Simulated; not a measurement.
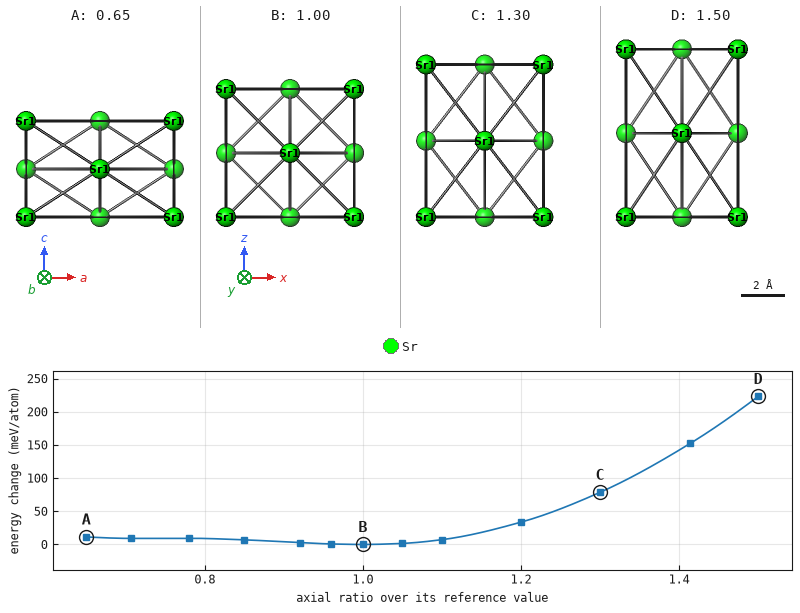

A scan of a crystal of Sr (Fm-3m): the ratio of the cell's length along z to its lengths across, counted as 1 for the reference, is changed at fixed volume (a tetragonal or Bain path), with the atoms kept at their fractional coordinates. x, y and z are the Cartesian axes of the input. The lettered frames are marked on the plot. Style: ball-and-stick. Shown: the conventional cell (4 times the calculation's cell), along the b axis. Lengths and directions refer to the drawn axes.

The calculation used DFT PBE, scalar-relativistic, plane waves, PAW. Settings: plane-wave cutoff 420 eV; k-point mesh 16 × 16 × 16; occupations gaussian; smearing width 0.15 eV; no spin polarisation. Energies (free energies at the smearing named) are counted from the cell as listed in its source, which wasn't relaxed.

What does the scan show?

The lowest computed point lies at the relative ratio 1.00 (0.0 meV/atom). At the ends of the scan the energy is 11.3 meV/atom (0.65) and 223.1 meV/atom (1.50). The distortion takes the space group from Fm-3m to I4/mmm, except for Im-3m at 0.707. At the relative ratio 1.50 the cell of the drawing goes a 6.085 → 5.315 Å, b 6.085 → 5.315 Å, c 6.085 → 7.973 Å.

The computed points:

```tsv
axial ratio over its reference value	energy change (meV/atom)
0.650	11.3
0.707	9.1
0.780	9.3
0.850	7.0
0.920	2.8
0.960	0.8
1.000	0.0
1.050	1.6
1.100	7.3
1.200	33.7
1.300	78.6
1.414	152.3
1.500	223.1
```

Run times: 12 of the runs behind this (PBE single point) took 3.7 to 12 s of wall time each (median 8.8 s), on one thread of Arm Neoverse V1. Launch command: `dft run input.yaml --threads 1 --pin off --max-ram 2560MiB --backend cpu --events-out ev --progress --plain --runs-dir out`. The hosts were shared, so the times are rough. The program was a development build.
